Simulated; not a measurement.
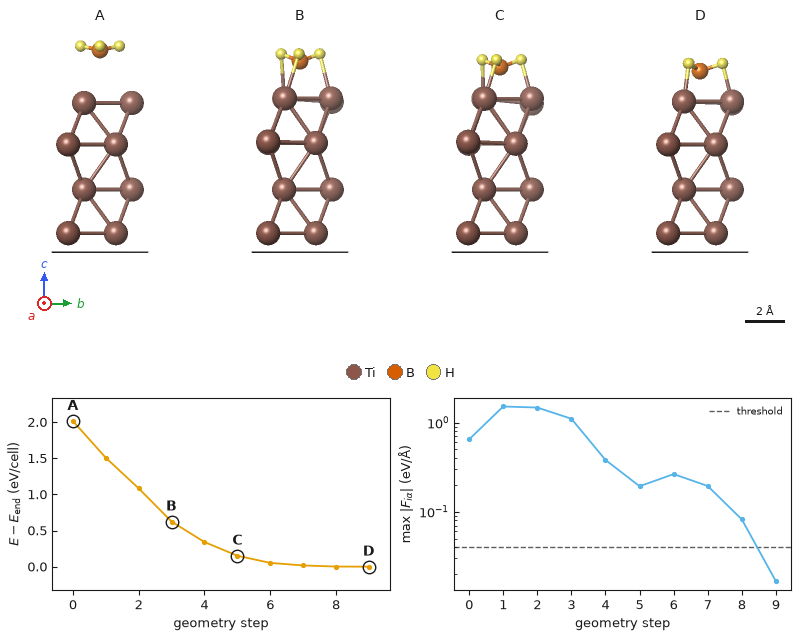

Frames of a constrained relaxation of a slab of composition Ti₁₆BH₃ (cut from the P6_3/mmc phase), marked on the history of the run. A ball-and-stick model of the cell of the calculation, outlined in the plane, without the vacuum (origin shifted), seen along the a axis.

Case: 1 BH3 a cell, flat, over a hollow Ti-Ti-Ti site. The slab is the (0 0 1) face of Ti with BH3 on it. 8 atoms are held fixed.

Computed with DFT PBE+D3(BJ), scalar-relativistic, plane waves, PAW. Set-up: plane-wave cutoff 420 eV; k-point mesh 4 × 4 × 1; occupations gaussian; smearing width 0.1 eV; no spin polarisation; dipole correction; atoms relaxed in a fixed cell; force threshold 0.04 eV/Å; at most 100 steps.

> Describe the path.

The energy falls by 2.015 eV per cell of the calculation in 9 geometry steps. Largest force component left free by the constraints: 0.65 eV/Å at the start, 0.017 eV/Å at the end. The B atom moves most: 1.11 Å along the normal (−c). By element the largest moves are B 1.11 Å, H 1.09 Å, Ti 0.08 Å. The cell stays as it was. Some distances before and after: H–Ti 3.112 → 2.059 Å, B–Ti 3.241 → 2.320 Å, Ti–Ti 2.740 → 2.808 Å, B–H 1.190 → 1.249 Å. New near contacts form, among them: H–Ti (3.11 → 2.06 Å). Bond angles that change, for instance: H–B–H 117.1° → 110.2°. Cost: 2.5 min on 4 threads of Arm Neoverse V2 (shared host), peak memory 1.6 GiB. From step 0 to 3: the B atom moves most (0.59 Å), energy −1.391 eV per cell of the calculation. From step 3 to 5: H atoms move most (0.34 Å), energy −0.472 eV per cell of the calculation. From step 5 to 9: H atoms move most (0.46 Å), energy −0.152 eV per cell of the calculation.

Limits of the set-up: the periodic images lie only 5.8 Å apart, so the values are limited by the cell's size.
